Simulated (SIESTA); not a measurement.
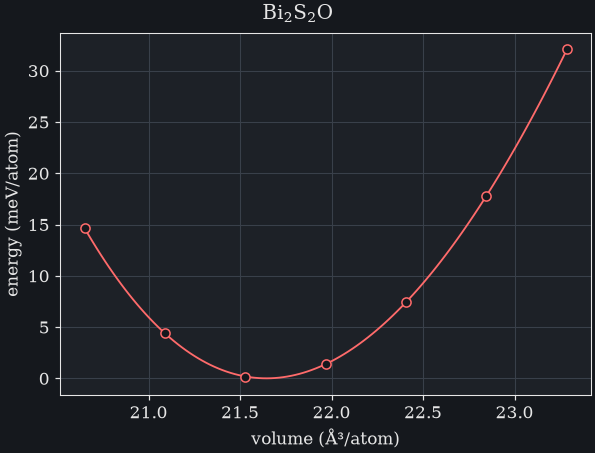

The plot gives the computed energy against volume for Bi₂S₂O, space group P4/nmm (No. 129).

Structure:
```xyz
10
Lattice="3.9541 0.0000 0.0000 0.0000 3.9541 0.0000 0.0000 0.0000 14.0506" Properties=species:S:1:pos:R:3 pbc="T T T"
Bi    0.0000    1.9771    5.7735
Bi    1.9771    0.0000    8.2771
Bi    1.9771    0.0000    1.8758
Bi    0.0000    1.9771   12.1748
S     1.9771    0.0000    4.3910
S     0.0000    1.9771    9.6596
S     0.0000    1.9771    1.4850
S     1.9771    0.0000   12.5656
O     1.9771    1.9771    7.0253
O     0.0000    0.0000    7.0253
```

Method: DFT in numerical atomic orbitals with pseudopotentials, no spin polarisation; energies at scaled volumes of the given cell, shape and fractions fixed, counted from the fit's minimum, third-order Birch-Murnaghan fit (SIESTA 5.4.2). Level: LDA.

k mesh 5×5×2; occupations Fermi–Dirac; smearing width 0.05 eV; potentials PseudoDojo 0.4 standard, converted to PSML, two zetas on semicore shells; program settings basis DZP, mesh cutoff 800 Ry.

This calculation gives: equilibrium volume 21.64 Å³/atom and bulk modulus 94.3 GPa.

Now the level changes from LDA to PBEsol. Predict the effect.

The equilibrium volume rises from 21.64 to 22.15 Å³/atom (+2.4 %) and the bulk modulus falls from 94.3 to 88.7 GPa (−5.9 %).

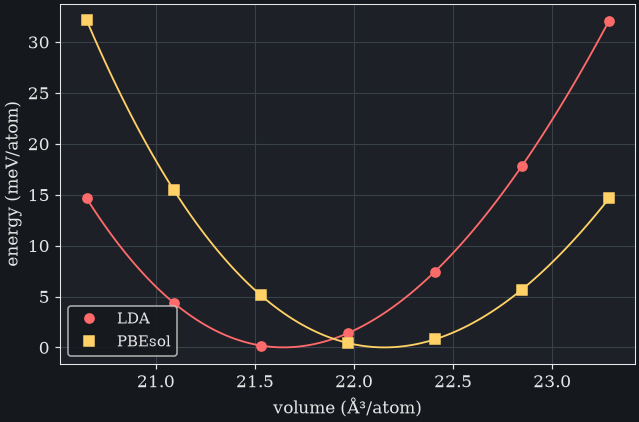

The two results together.

For both, limits of the calculation: mulliken charges of long orbitals; spin-orbit coupling left out, heavy elements; the atomic fractions, and in a volume scan the shape, are frozen while scaling, which makes layered, chain and framework solids too stiff.

V0 and the bulk modulus come from third-order Birch–Murnaghan fits.

Wall-clock times with 10 atoms in the input: LDA single point (7 runs), 3 to 3.3 min each; PBEsol single point (7 runs), 3 to 3.5 min each; LDA equation of state, 21 min; PBEsol equation of state, 22 min. They ran on one thread of Arm Neoverse V1. Each time covers all that its run computed. The hosts were shared with other jobs.
